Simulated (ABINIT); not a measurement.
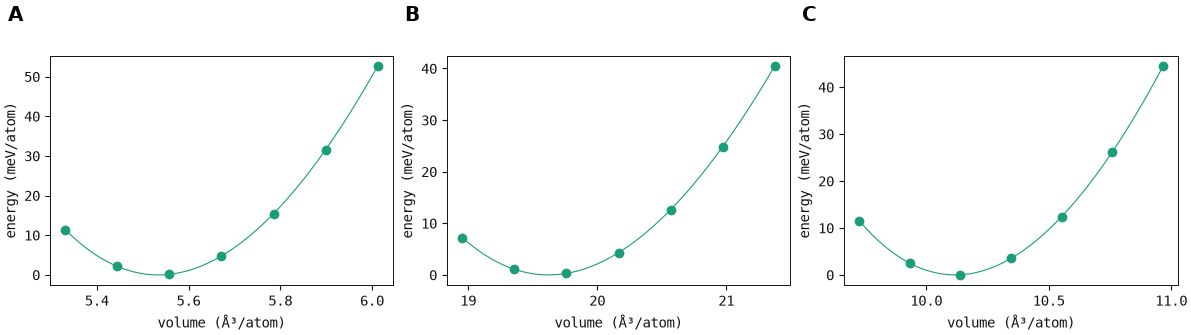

Each panel shows the energy against volume for one of these solids: C, Fd-3m (No. 227); Si, Fd-3m (No. 227); SiC, F-43m (No. 216).

Method: plane-wave DFT, no spin polarisation; energies at scaled volumes of the given cell, shape and fractions fixed, counted from the fit's minimum, third-order Birch-Murnaghan fit (ABINIT 10.8.3). Level: LDA.

Which panel belongs to which solid?

A is C (energy from 0.15 meV/atom to 52.61 meV/atom, V0 5.534 Å³/atom, B0 465 GPa); B is Si (energy from 0.30 meV/atom to 40.47 meV/atom, V0 19.62 Å³/atom, B0 96.3 GPa); C is SiC (energy from 0.03 meV/atom to 44.49 meV/atom, V0 10.12 Å³/atom, B0 228 GPa).

For C, limits of the calculation: pressures at fixed basis lie under the slope of the energies.

For Si, limits of the calculation: pressures at fixed basis lie under the slope of the energies.

For SiC, limits of the calculation: pressures at fixed basis lie under the slope of the energies.

Cost: 3 timed runs behind this (LDA equation of state; inputs of 2 atoms) took 28 s to 1.8 min of wall time each, on one thread of Arm Neoverse V1 or Arm Neoverse V2. Launch command: `abinit run.abi > log 2>&1`. The hosts were shared with other jobs, which can slow a run.
